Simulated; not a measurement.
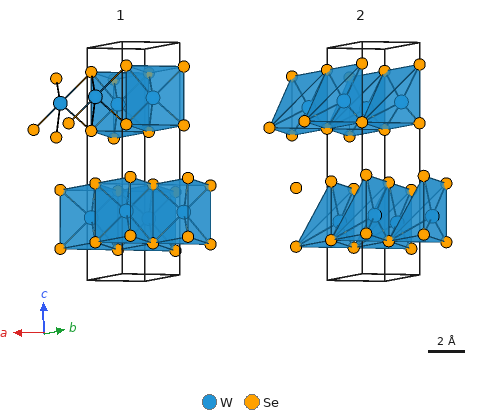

Two geometries of crystalline WSe$_{2}$ (set up in P1), drawn at one scale. One is the start of a relaxation, the other its converged end. A polyhedral model of the cell of the calculation, repeated 2 × 2 × 1 with one cell outlined, seen from a free direction.

These are results of DFT PBEsol, scalar-relativistic, plane waves, PAW, not measurements. Set-up: plane-wave cutoff 420 eV; k-point mesh 12 × 12 × 2; occupations gaussian; smearing width 0.05 eV; no spin polarisation; cell and atoms relaxed; force threshold 0.01 eV/Å; at most 80 steps.

### Which of the two is the end point?

Structure 1 is the relaxed one. Case: all Se atoms moved 0.8 Å in one direction; relaxed back. After 8 accepted moves (9 points after the start) the energy has fallen by 13.763 eV per cell of the calculation. Largest force component: 19 eV/Å at the start, 0.0016 eV/Å at the end. Pressure: 41.08 GPa at the start and 0.00 GPa at the end. The SCF was repeated once at an unchanged geometry on a basis and grid sized afresh for the cell, which shifted the energy by less than 0.05 meV per cell of the calculation at most. The largest moves, 0.53 Å, are those of W atoms. Largest moves by element: W 0.53 Å, Se 0.27 Å. The cell stays as it was. Among the contacts that change: Se–W 3.246 → 2.524 Å, Se–W 1.865 → 2.524 Å, Se–W 2.868 → 2.524 Å, Se–W 2.407 → 2.524 Å. New near contacts form, among them: Se–W (3.24 → 2.52 Å), Se–W (3.25 → 2.52 Å). Bond angles that change, for instance: Se–W–Se 163.9° → 136.1°, Se–W–Se 109.8° → 136.0°, Se–W–Se 102.0° → 83.1°. Within 0.06 Å the space group is Cc at the start and P6_3/mmc at the end; at a tighter tolerance it can be lower.

Limits of the set-up: without a dispersion correction the spacing of layers or molecules that only dispersion holds together is unreliable.

Run time: the PBEsol cell relaxation behind this (6 atoms in its input) took 7.8 min (wall time) on 2 threads of Arm Neoverse V2, with a peak memory of 0.93 GiB. Command: `dft run input.yaml --threads 2 --pin off --max-ram 5120MiB --backend cpu --events-out ev --progress --plain --runs-dir out`. The host was shared, so the time is rough. The program was a development build.
